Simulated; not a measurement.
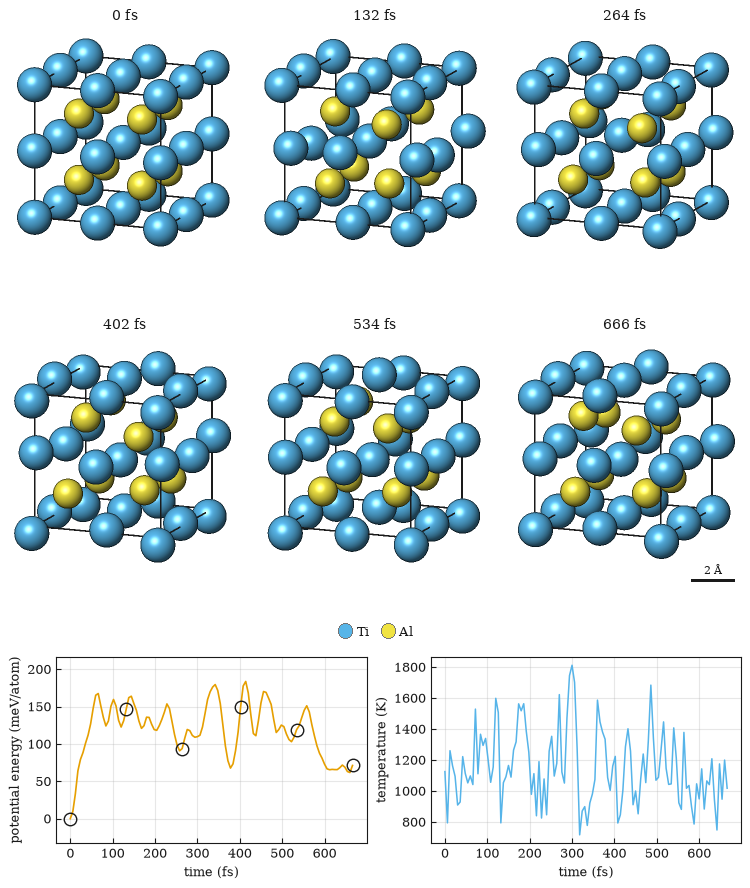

Molecular dynamics of a 16-atom cell of TiAl (set up in Pm-3m), 666 fs long. Frames and the history of the run. The picture is a spheres-only view of the simulation cell, seen slightly off an axis.

Method: DFT PBE, scalar-relativistic, plane waves, PAW. Set-up: plane-wave cutoff 420 eV; k-point mesh 2 × 2 × 2; Fermi-Dirac smearing 0.103 eV; volume 1.04 times that of the reference cell; Langevin thermostat (NVT); set temperature 1200 K; time step 6 fs; friction 0.05 per fs.

Question: Describe the run.

Answer: In the second half of the run the atoms are, in the root-mean-square, this far from where they began (common drift taken out): Al 0.37 Å, Ti 0.35 Å. That is small against the typical shortest distance between atoms in the first frame, about 2.8 Å: the atoms vibrate about their sites and the arrangement holds. The mean temperature in the second half is 1108 K (standard deviation 208 K). The potential energy in the second half lies on average 116 meV per atom above the first frame. The mean pressure there is 1.7 GPa. The time step of 6 fs is long for the fastest vibrations here (lightest element aluminium).

Limits of the set-up: the k-point mesh may be coarse for a cell with partly filled bands.

Cost: 2.4 min on 4 threads of Intel(R) Xeon(R) 6975P-C (Granite Rapids), with other jobs on the host, peak memory 0.78 GiB.
